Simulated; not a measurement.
**Te2Mo: density, localisation and related maps**

```xyz
12
Lattice="6.3306 0.0000 -0.0061 0.0000 3.4691 0.0000 -0.9602 0.0000 13.2761" Properties=species:S:1:pos:R:3 pbc="T T T"
Te    3.1917    2.6019    4.5799
Te    2.1786    0.8673    8.6901
Te    3.6270    0.8673    1.4127
Te    1.7434    2.6019   11.8573
Te    0.4635    2.6019    2.0636
Te    4.9069    0.8673   11.2064
Te   -0.0384    0.8673    5.2156
Te    5.4088    2.6019    8.0544
Mo    1.5383    2.6019    6.7217
Mo    3.8320    0.8673    6.5483
Mo    1.1454    0.8673    0.1068
Mo    4.2249    2.6019   13.1632
```

Space group P2₁/m; computed without spin polarisation.

Theory: DFT PBE+D3(BJ), scalar-relativistic, plane waves, PAW.

Core electrons are frozen (PAW), and the valence fields are smoothed inside the atomic spheres.

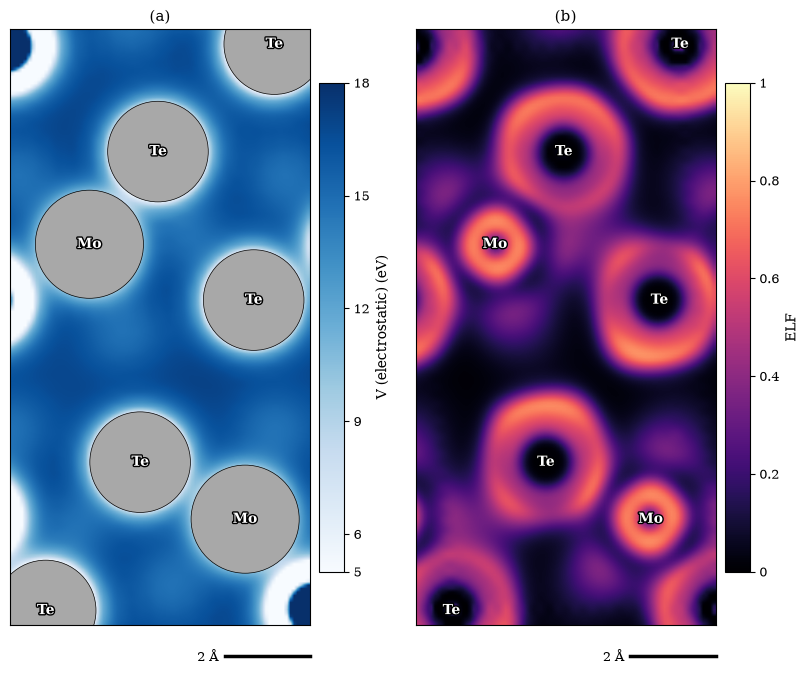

Figure 1. (a) electrostatic potential energy of an electron; (b) ELF on the (010) plane of the conventional cell. Grey discs cover the atomic cores in the potential map.

Describe what can be read from this map.

Answer.
- The plane passes through Te and Mo nuclei.
- Te–Mo (2.70 Å): the ELF is about 0.45 at the midpoint.
- Te–Mo (2.80 Å): the ELF peaks at about 0.70 between the atoms.
- The features right at Mo lie inside the PAW spheres, where the map follows smoothed inner orbitals and isn't to be read closely.
- Outside the cores the potential energy rises away from the atoms and is highest about 2.3 Å from the nearest atoms; its zero is arbitrary.

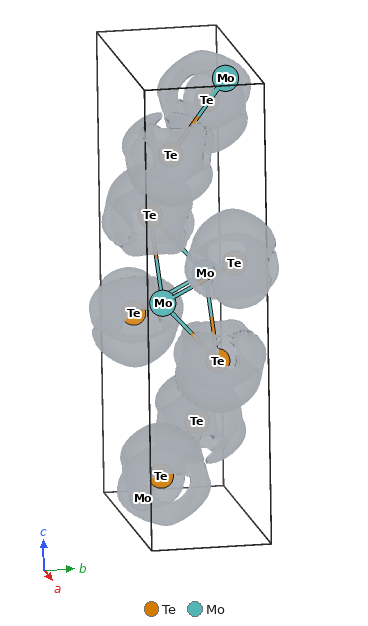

Figure 2. Isosurface of the ELF at 0.55 (grey), seen slightly off an axis. Core shells and regions of very low density are left out. Sticks mark near contacts.

Where are the electrons localised?

Answer. The ELF exceeds this value in eight regions wrapped around Te (the valence shell of each), counted in one cell of 12 atoms. Any copies at cell faces, edges or corners count once. Along the contacts the grid gives the following. Te–Mo (2.79 Å): the ELF is about 0.55 at the midpoint.

Metal or insulator at this level of theory?

Answer. It has no gap at the Fermi level in this calculation; for some compounds with open d or f shells that is a failure of the functional, or of the magnetic order tried, and not a property.

A run of the PBE+D3(BJ) cell relaxation behind this (12 atoms in its input) took 3.3 min (wall time) on 8 threads of Arm Neoverse V1. Command: `dft run input.yaml --threads 8 --pin off --max-ram 22528MiB --backend cpu --events-out ev --progress --plain --runs-dir out`. The host was shared, and the program was a development build.
